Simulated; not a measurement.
Read the following structure.

```
Zr S
1.0
     5.19860    0.02525    0.00473
     0.02525    5.18705   -0.02347
     0.00473   -0.02347    5.11408
Zr S
4 4
Direct
  0.50000 0.00000 0.00000
  0.00000 0.50000 0.00000
  0.00000 0.00000 0.50000
  0.50000 0.50000 0.50000
  0.98005 0.48974 0.49560
  0.48005 0.98974 0.49560
  0.48005 0.48974 0.99560
  0.98005 0.98974 0.99560
```

Q: Work out the structure from the coordinates.

A: The formula is ZrS. The cell has no symmetry but its translations (space group P1). It is a distorted form of a face-centred cubic structure, space group Fm-3m (No. 225) within 0.25 Å: rock salt (NaCl type). One cell contains 4 Zr, 4 S, 8 atoms in all. Zr is coordinated by six S in a distorted octahedral arrangement at 2.50 to 2.70 Å. S bonds to six Zr in a distorted octahedral arrangement at 2.50 to 2.70 Å. Some metal-metal contacts may not be counted. The bonds build a three-dimensional framework.

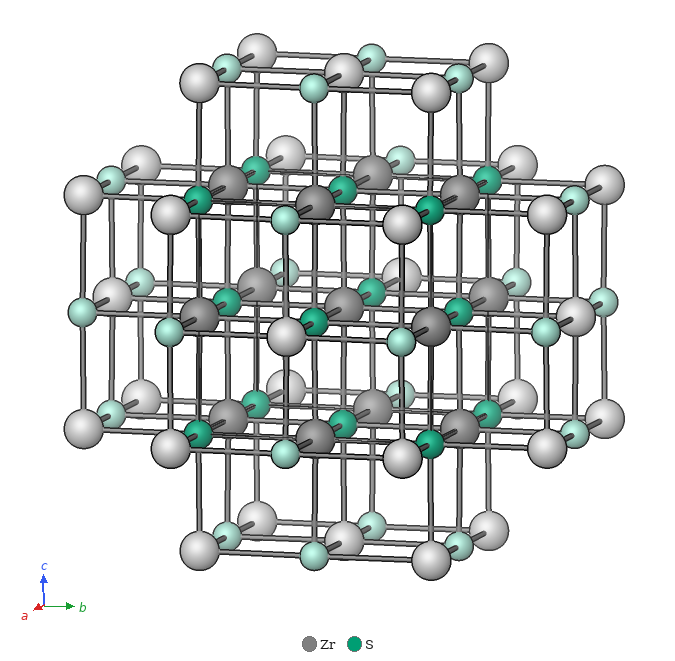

Structure drawing (ball-and-stick), viewed slightly off an axis. One drawn cell (a repeat of the simulation cell) is framed, with atoms on its boundary repeated. Bonded atoms from the next cells complete the picture, in fainter colours.

The structure comes from a structure as deposited in the Crystallography Open Database. The cell was then strained or its atoms displaced on purpose. An electronic-structure calculation with the program was run on it.

At this level of theory the cell isn't at rest (compressed, at 6 GPa), so its distances can differ from those at equilibrium, the more so the softer the solid.

Cost: the PBE single point behind this (2 atoms in its input) took 42 s (wall time) on one thread (processor not recorded). The program was a development build.
